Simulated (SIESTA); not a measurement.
# A series of single points on Be

System: Be (P6₃/mmc, 2 atoms in the cell).
Method: Kohn-Sham DFT of a periodic cell, PBE, PseudoDojo 0.4 standard, converted to PSML, no spin polarisation (SIESTA 5.4.2).

The 7 runs differ only in the geometry, by an even scaling of the cell at fixed fractional positions. The structure derives from an entry of the Crystallography Open Database.

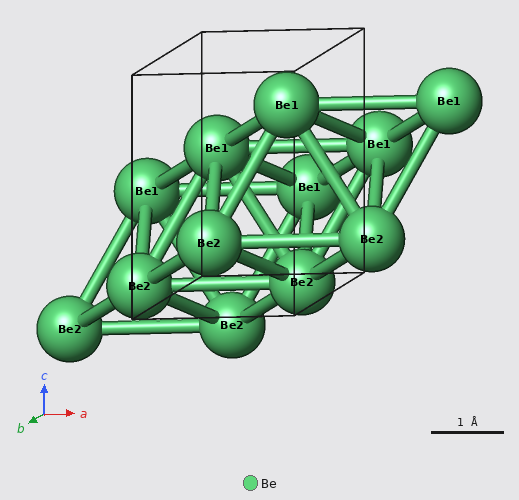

Figure 1. The structure of run 4 (ball-and-stick view of the cell of the calculation, repeated 2 × 3 × 1, seen at an oblique angle; atoms are numbered from 1 in the order of the input). An atom can appear more than once, as a periodic image.

**Input of run 4**
```
SystemName                      Beryllium
SystemLabel                     Be
NumberOfSpecies                 1
NumberOfAtoms                   2
%block ChemicalSpeciesLabel
  1   4 Be
%endblock ChemicalSpeciesLabel

LatticeConstant                 1.0 Ang
%block LatticeVectors
     2.2853000000     0.0000000000     0.0000000000
    -1.1426500000     1.9791278553     0.0000000000
     0.0000000000     0.0000000000     3.5842000000
%endblock LatticeVectors
AtomicCoordinatesFormat         Ang
%block AtomicCoordinatesAndAtomicSpecies
     1.1426500001     0.6597092850     2.6881500000  1
    -0.0000000001     1.3194185703     0.8960500000  1
%endblock AtomicCoordinatesAndAtomicSpecies

%block kgrid.MonkhorstPack
   13   0   0  0.0
    0  13   0  0.0
    0   0   8  0.0
%endblock kgrid.MonkhorstPack
XC.Functional                   GGA
XC.Authors                      PBE
PAO.BasisSize                   DZP
PAO.EnergyShift                 0.003 Ry
Mesh.Cutoff                     800 Ry
OccupationFunction              FD
ElectronicTemperature           0.05 eV
MaxSCFIterations                120
SCF.MustConverge                false
SCF.Mixer.Method                Pulay
SCF.Mixer.Weight                0.25
SCF.Mixer.History               8
SCF.DM.Tolerance                5.0e-05
SCF.H.Tolerance                 1.0e-03 eV
WriteForces                     true
Charge.Mulliken                 end
%block PAO.PolarizationScheme
  Be non-perturbative
%endblock PAO.PolarizationScheme
%block PAO.Basis
  Be 3
  n=1 0 2
    2.105 0.000
  n=2 0 2
    8.861 0.000
  n=2 1 1
    8.861
%endblock PAO.Basis
```

Command:
```bash
siesta < Be.fdf > Be.out 2>&1
```

Run 3 differs from it as follows:
```diff
-     2.2853000000     0.0000000000     0.0000000000
-    -1.1426500000     1.9791278553     0.0000000000
-     0.0000000000     0.0000000000     3.5842000000
+     2.2699619540     0.0000000000     0.0000000000
+    -1.1349809770     1.9658447178     0.0000000000
+     0.0000000000     0.0000000000     3.5601442416
-     1.1426500001     0.6597092850     2.6881500000  1
-    -0.0000000001     1.3194185703     0.8960500000  1
+     1.1349809771     0.6552815725     2.6701081812  1
+    -0.0000000001     1.3105631453     0.8900360604  1
```

**Results, with one run withheld**

```csv
run,volume per atom (Å³),"free energy per atom, from the lowest run given (meV)",pressure (GPa)
1,7.619,4.02,5.51
2,7.781,0.00,2.58
3,7.943,?,?
4,8.105,0.08,−2.50
5,8.268,3.73,−4.69
6,8.430,9.51,−6.70
7,8.592,17.23,−8.51
```

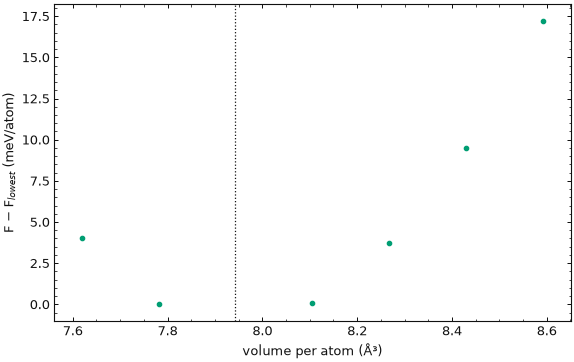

Figure 2. Free energy per atom of the runs given; the dotted line marks run 3.

Fit the runs given and predict run 3.

A cubic polynomial in V^(−2/3) (the Birch–Murnaghan form), fitted to the 6 runs given, misses them by at most 0.01 meV per atom. With x = V^(−2/3) − 0.24752 Å⁻², it reads F = 0.32456 − 828.06 x + 1.1052e+05 x² − 1.3742e+05 x³ (meV per atom). At run 3 it gives −1.23 meV per atom, and the run itself gives −1.24. The slope of the fit gives a pressure −dF/dV of −0.07 GPa there, and the run prints −0.07 GPa. The fit has its minimum at 7.938 Å³ per atom, where V d²F/dV² gives 123 GPa. Cell shape and fractional positions are held, so this is the stiffness under even scaling; the relaxed bulk modulus wasn't computed.

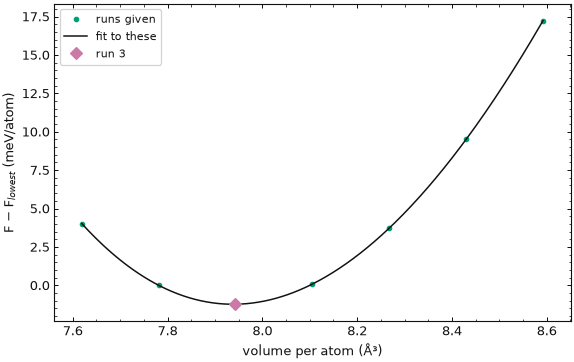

Figure 3. The fit and the withheld run.

**Some lines of the output (run 3)**
```
[...]
outcell: Cell volume (Ang**3)        :     15.8868
stepf: Fermi-Dirac step function
siesta: Etot    =      -758.957658
siesta: FreeEng =      -758.958789
        iscf     Eharris(eV)        E_KS(eV)     FreeEng(eV)     dDmax    Ef(eV) dHmax(eV)
siesta: E_KS(eV) =             -758.9582
siesta: E_KS - E_eggbox =      -758.9582
siesta: Etot    =      -758.958194
siesta: FreeEng =      -758.959397
siesta:         Fermi =     -16.719325
siesta: Cell volume =         15.886762 Ang**3
    Orbital volume contribution        =           2.532055 eV
```

Notes: Points of doubt noted for this run: mulliken charges mean little with such far-reaching orbitals. With a small basis of atomic orbitals these values can differ much from converged plane-wave results.

Timing: 7 timed runs behind this (PBE single point; inputs of 2 atoms) took 35 to 42 s of wall time each (median 39 s), on one thread of Arm Neoverse V1. Launch command of the longest: `siesta Be.fdf > Be.out 2>&1`. The hosts were shared with other jobs, which can slow a run.
